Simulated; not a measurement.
```
Te Mo
1.0
     3.49640    0.00000    0.00000
    -1.74820    3.02797    0.00000
     0.00000    0.00000   13.70084
Te Mo
4 2
Direct
  0.33333 0.66667 0.61734
  0.66667 0.33333 0.11734
  0.33333 0.66667 0.88266
  0.66667 0.33333 0.38266
  0.33333 0.66667 0.25000
  0.66667 0.33333 0.75000
```

Space group P6₃/mmc; started from the measured structure prototype, which need not be the ambient phase; computed without spin polarisation.

All numbers below come from an electronic-structure code, DFT, PBE-D3(BJ), plane waves, PAW.

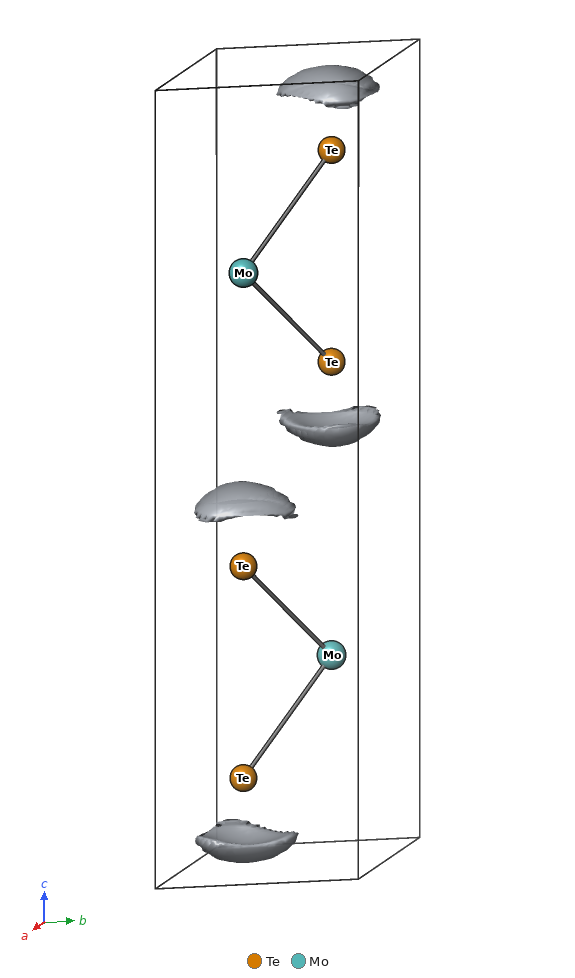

Te2Mo. Isosurface of the ELF at 0.7 (grey), seen slightly off an axis. Only the valence region is drawn (cores and ρ < 0.01 e/Å³ removed). Sticks mark near contacts.

Core electrons are frozen (PAW), and the valence fields are smoothed inside the atomic spheres.

### Identify the bonds, lone pairs and shells in this picture.

The ELF exceeds this value in four lobes on Te, pointing away from the bonds (lone pairs), counted in one cell of 6 atoms. Any copies at cell faces, edges or corners count once. Profiles from the grid: Te–Mo (2.72 Å): the ELF is about 0.55 at the midpoint.

Time and hardware: the PBE-D3(BJ) relaxation behind this (6 atoms in its input) took 35 s on 2 threads of AMD EPYC 7R13 (Zen 3), with a peak memory of 0.79 GiB. Command: `dft run input.yaml --threads 2 --pin off --max-ram 20275MiB --backend cpu --events-out ev --progress --plain --runs-dir out`. The host was shared with other jobs. The program was a development build.
